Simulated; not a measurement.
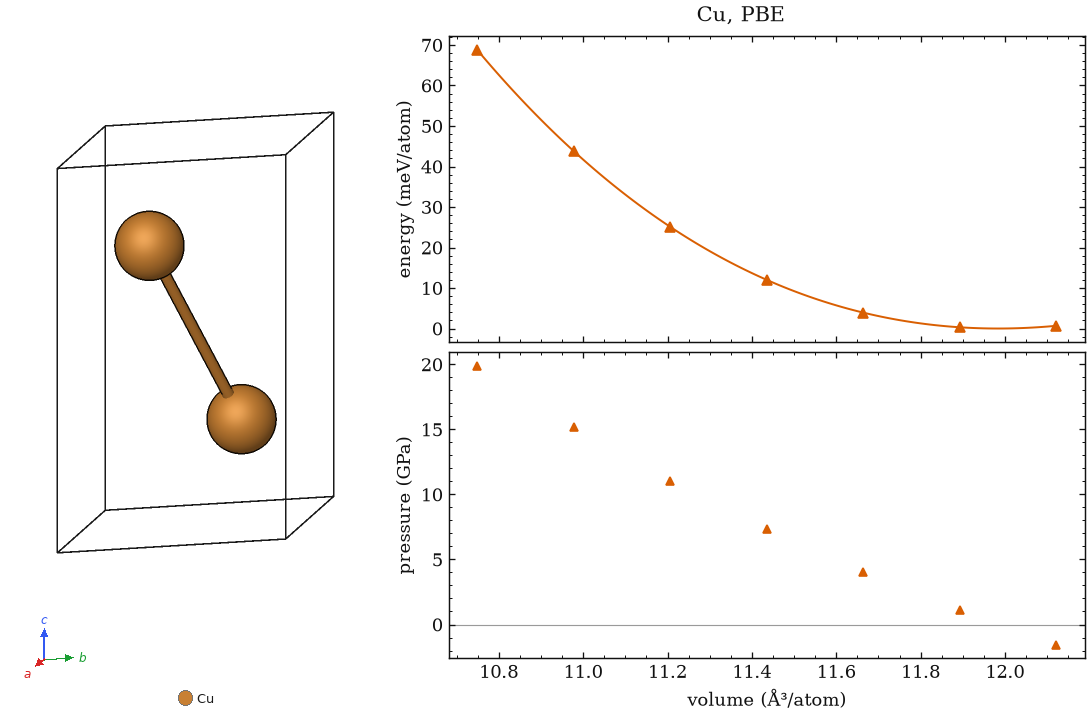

Plotted: energy and pressure against volume for Cu, space group P6_3/mmc (No. 194). The conventional cell is drawn beside the plot.

Cell as given: a = 2.534 Å, b = 2.534 Å, c = 4.113 Å, α = 90.00°, β = 90.00°, γ = 120.00°; 2 atoms.

How it was computed, with an electronic-structure code: plane-wave DFT, no spin polarisation; energies at scaled volumes of the given cell, shape and fractions fixed, counted from the fit's minimum, third-order Birch-Murnaghan fit. Level: PBE.

- k mesh: 12×12×7
- occupations: Fermi–Dirac
- smearing width: 0.05 eV
- potentials: built-in PAW
- wave cutoff: 420 eV
- density cutoff: 1680 eV

Give the fitted equation-of-state parameters.

Answer. A third-order Birch–Murnaghan fit gives V0 = 11.98 Å³/atom, B0 = 140 GPa and B′ = 4.9.

What does the pressure do across the range?

Answer. It falls from 19.86 GPa at volume 10.75 Å³/atom to −1.54 GPa at 12.12 Å³/atom, and changes sign near 11.99 Å³/atom.

Caveats: the atomic fractions, and in a volume scan the shape, are frozen while scaling, which makes layered, chain and framework solids too stiff.

A run of the PBE equation of state behind this (2 atoms in its input) took 4.7 s (wall time) on 2 threads of Intel Xeon 6975P-C (Granite Rapids). The host was shared, and the program was a development build.
